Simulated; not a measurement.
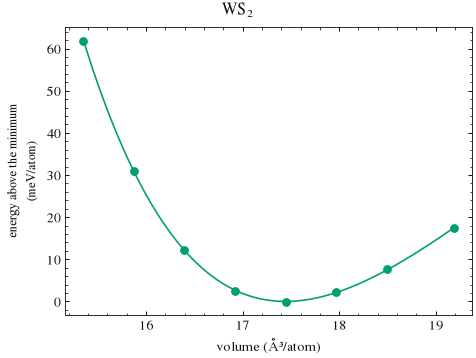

The figure shows the energy above the minimum against volume for WS₂, space group P6_3/mmc (No. 194).

Structure:
```xyz
6
Lattice="3.1542 0.0000 0.0000 -1.5771 2.7316 0.0000 0.0000 0.0000 12.1478" Properties=species:S:1:pos:R:3 pbc="T T T"
W     0.0000    1.8210    9.1129
W     1.5771    0.9105    3.0349
S     0.0000    1.8210    1.4603
S     1.5771    0.9105    7.5382
S     0.0000    1.8210    4.6096
S     1.5771    0.9105   10.6875
```

Computed with an electronic-structure code: third-order Birch-Murnaghan fit to density functional energies at scaled volumes of the given relaxed cell, shape and atoms relaxed at each volume (as far as symmetry leaves them free); energies count from the fitted minimum; plane waves with PAW datasets, Γ-centred k mesh. Level: PBE with D3(BJ), no spin polarisation.

```tsv
setting	value
wave cutoff	420 eV
k mesh	12×12×4
occupations	Gaussian
smearing width	0.02 eV
```

From this curve and the settings, what does the calculation give for the pressure and gap on the k mesh at the same points?

The pressure falls from 11.66 GPa at volume 15.351 Å³/atom to −2.44 GPa at 19.188 Å³/atom, and changes sign near 17.44 Å³/atom. The gap on the k mesh stays open and runs from 0.367 eV at volume 15.351 Å³/atom to 1.282 eV at 19.188 Å³/atom.

```tsv
volume (Å³/atom)	pressure (GPa)	gap on the k mesh (eV)
15.351	11.66	0.367
15.874	7.49	0.510
16.397	4.25	0.644
16.920	1.76	0.770
17.444	-0.01	0.893
17.967	-1.25	1.012
18.490	-2.00	1.130
19.188	-2.44	1.282
```

Note: a crossing between the sampled k points may be missed; pressure derivative unusual.

Wall-clock times with 6 atoms in the input, where recorded: PBE+D3(BJ) cell relaxation, 29 s; PBE+D3(BJ) fixed-volume relaxation (7 runs), 39 to 55 s each. They ran on one thread of Arm Neoverse V2. Launch command: `dft run input.yaml --threads 1 --pin off --max-ram 2560MiB --backend cpu --events-out ev --progress --plain --runs-dir out`. Each time covers all that its run computed. The hosts were shared with other jobs. The program was a development build.
